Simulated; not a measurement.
HfS: several calculations on one system

Part 1: Relaxation

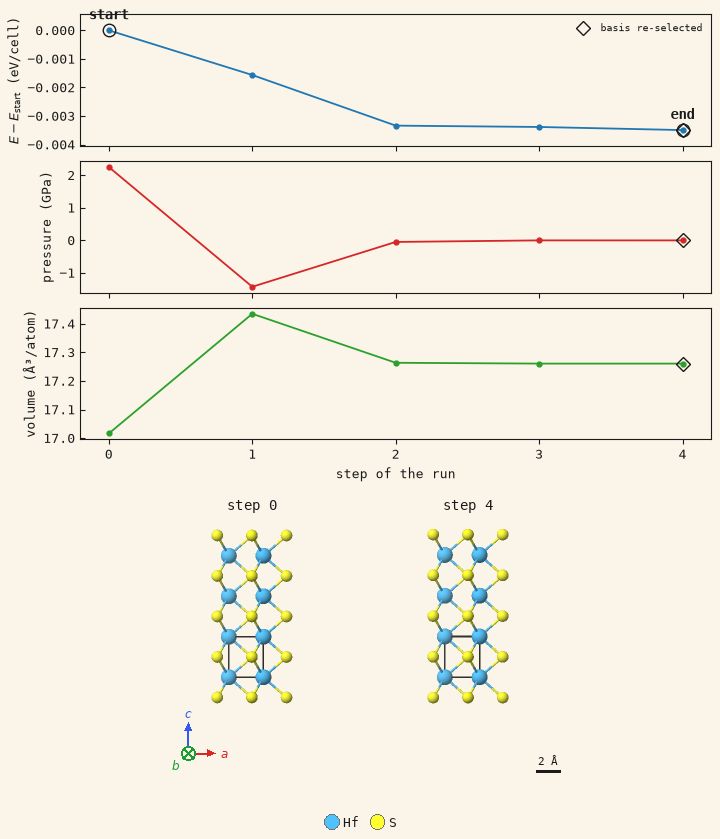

First and last geometry of a relaxation of solid HfS (set up in P-6m2), with the history of the run. Style: ball-and-stick. Shown: the cell of the calculation, repeated 1 × 1 × 3 with one cell outlined, along the b axis.

These are results of DFT PBE, scalar-relativistic, plane waves, PAW, not measurements. Set-up: plane-wave cutoff 420 eV; k-point mesh 12 × 12 × 12; occupations gaussian; smearing width 0.1 eV; no spin polarisation; cell and atoms relaxed; force threshold 0.005 eV/Å; at most 80 steps.

**What do the curves and the structures tell?**

It converged. No atom moves by more than 0.005 Å relative to the cell. The drawn cell changes as follows: a = b 3.385 → 3.399 Å (+0.4 %), c 3.429 → 3.451 Å (+0.6 %); the volume changes by +1.4 %. Some distances before and after: Hf–Hf 3.429 → 3.451 Å, Hf–Hf 3.385 → 3.399 Å, Hf–S 2.600 → 2.613 Å. The space group stays P-6m2 (No. 187). The energy falls by 3.5 meV per cell of the calculation in 3 accepted moves (4 points after the start). All forces vanish by symmetry, so only the cell relaxes. The pressure goes from 2.25 to 0.00 GPa. At 1 point the geometry stayed and the basis and grid were re-selected for the new cell (energy shift of 0.1 meV per cell of the calculation at most each time). Cost: 68 s on 1 thread of Intel(R) Xeon(R) Processor @ 2.70GHz, with other jobs on the host, peak memory 0.43 GiB.

```tsv
step	E − E(0), meV/atom	pressure, GPa	volume, Å³/atom	note
0	0.00	2.25	17.016	
1	-0.78	-1.43	17.435	
2	-1.67	-0.05	17.264	
3	-1.69	0.00	17.261	
4	-1.75	0.00	17.261	same geometry, new basis
```

Part 2: Relaxation

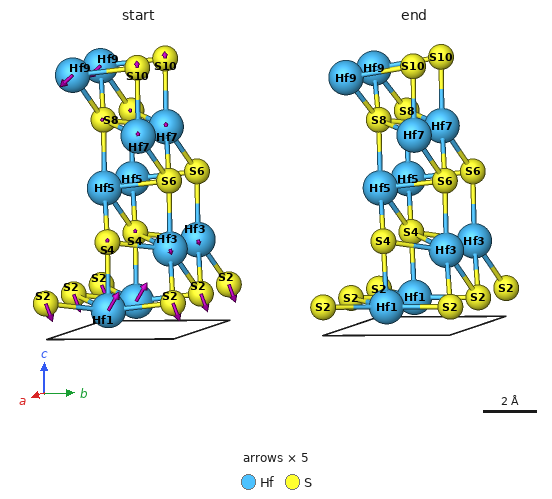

The structure of a slab of composition HfS (cut from the P-6m2 phase) before (left) and after (right) a relaxation, at one scale. The purple arrows give the displacements, magnified 5 times.

A ball-and-stick model of the 2 × 1 repeat of the cell, outlined in the plane, without the vacuum, seen slightly off an axis.

Case: (1 0 1) slab, atoms relaxed. The slab is the (1 0 1) face of HfS.

The calculation used DFT PBE, scalar-relativistic, plane waves, PAW. (plane-wave cutoff 420 eV; k-point mesh 11 × 8 × 1; occupations gaussian; smearing width 0.1 eV; no spin polarisation; dipole correction; atoms relaxed in a fixed cell; force threshold 0.02 eV/Å; at most 60 steps)

What changed between the two?

After 5 geometry steps the energy has fallen by 0.220 eV per cell of the calculation. Largest force component: 0.9 eV/Å at the start, 0.0091 eV/Å at the end. The largest move relative to the layer's centre is that of Hf1, 0.17 Å at 30° to the normal (+c side). By element the largest moves are Hf 0.17 Å, S 0.15 Å. The lattice vectors keep their values. Near-neighbour distances that change, for instance: Hf1–Hf3 3.399 → 3.231 Å, Hf7–Hf9 3.399 → 3.254 Å, Hf9–S10 2.613 → 2.738 Å, Hf1–S4 2.613 → 2.501 Å. Bond angles that change, for instance: S2–Hf1–S4 82.7° → 91.1°, Hf1–S2–Hf3 135.9° → 129.5°, Hf1–S2–Hf3 81.1° → 75.9°. The run took 30 min on 1 thread of Intel(R) Xeon(R) Processor @ 2.70GHz, with other jobs on the host, peak memory 1.3 GiB.

Part 3: A change

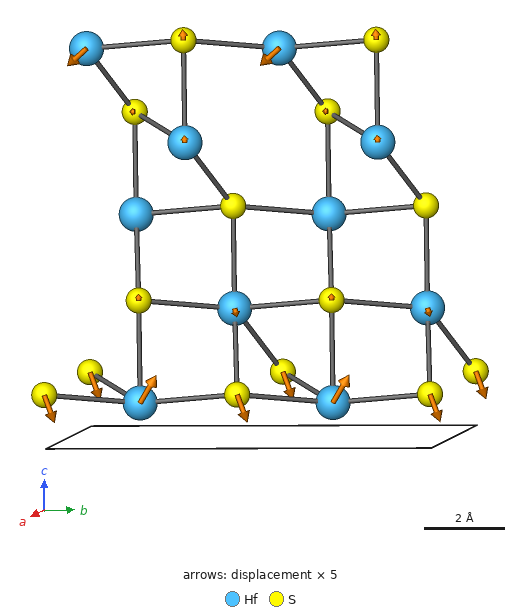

A (1 0 1) slab of HfS as cut from the relaxed bulk. The orange arrows show how the atoms are displaced, magnified 5 times. The picture is a ball-and-stick view of the 1 × 2 repeat of the cell, outlined in the plane, without the vacuum, seen slightly off an axis.

Level of theory: DFT PBE, scalar-relativistic, plane waves, PAW. Settings: plane-wave cutoff 420 eV; occupations gaussian; smearing width 0.1 eV; no spin polarisation. The k-mesh is chosen for each cell (11×8×15, 11×8×1).

Q: Describe the change and its computed effect.

A: The atoms of the slab are relaxed at the bulk's in-plane cell. The surface energy (mean of the two faces) falls from 1.69 to 1.57 J/m². The top spacing, between the S and Hf planes, goes from 0.37 to 0.53 Å (+41.4 %), the bottom one (Hf to S) from 0.37 to 0.08 Å (−77.7 %). The lattice vectors keep their values. The atom that moves furthest relative to the layer's centre is a Hf atom (0.17 Å at 30° to the normal (+c side)). By element the largest moves are Hf 0.17 Å, S 0.15 Å. Near-neighbour distances before and after: Hf–S 2.613 → 2.501 to 2.738 Å.
